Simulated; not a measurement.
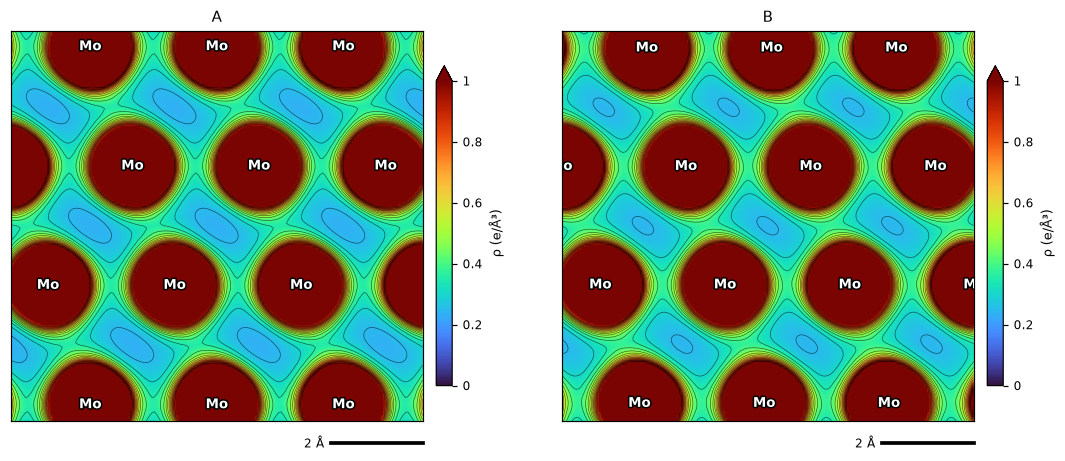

Mo. The valence charge density (pseudo) of two cells that differ in size and shape, on the (100) plane of each (indices in the axes of the calculation cell), at one length scale and on one colour scale: A has 16.2 Å³ an atom and B 15.5.

Computed without spin polarisation.

Method: DFT r2SCAN, scalar-relativistic, plane waves, PAW.

The larger cell:

```cif
data_structure
_symmetry_space_group_name_H-M 'P 1'
_symmetry_Int_Tables_number 1
_cell_length_a 2.7619
_cell_length_b 2.7619
_cell_length_c 2.7619
_cell_angle_alpha 109.471
_cell_angle_beta 109.471
_cell_angle_gamma 109.471
_cell_volume 16.22
loop_
_atom_site_label
_atom_site_type_symbol
_atom_site_fract_x
_atom_site_fract_y
_atom_site_fract_z
_atom_site_occupancy
Mo1 Mo 0.00000 0.00000 0.00000 1
```

The smaller cell: a = 2.722 Å, b = 2.722 Å, c = 2.722 Å, α = 108.27°, β = 108.27°, γ = 111.90°.

What does the compression do to the bonding and the properties?

Answer. From the larger cell to the smaller, the shortest Mo–Mo contact goes from 2.76 to 2.72 Å, and the density at its midpoint from 0.36 to 0.38 e/Å³; the pressure goes from −9 to 2.8 GPa.

Of two timed runs behind this (r2SCAN single point), the shorter took 15 s of wall time and the longer 41 s, on one thread of Intel Xeon at 2.5 GHz (Skylake/Cascade Lake). Launch command: `dft run input.yaml --threads 1 --pin off --max-ram 2560MiB --backend cpu --events-out ev --progress --plain --runs-dir out`. The hosts were shared with other jobs. The program was a development build.
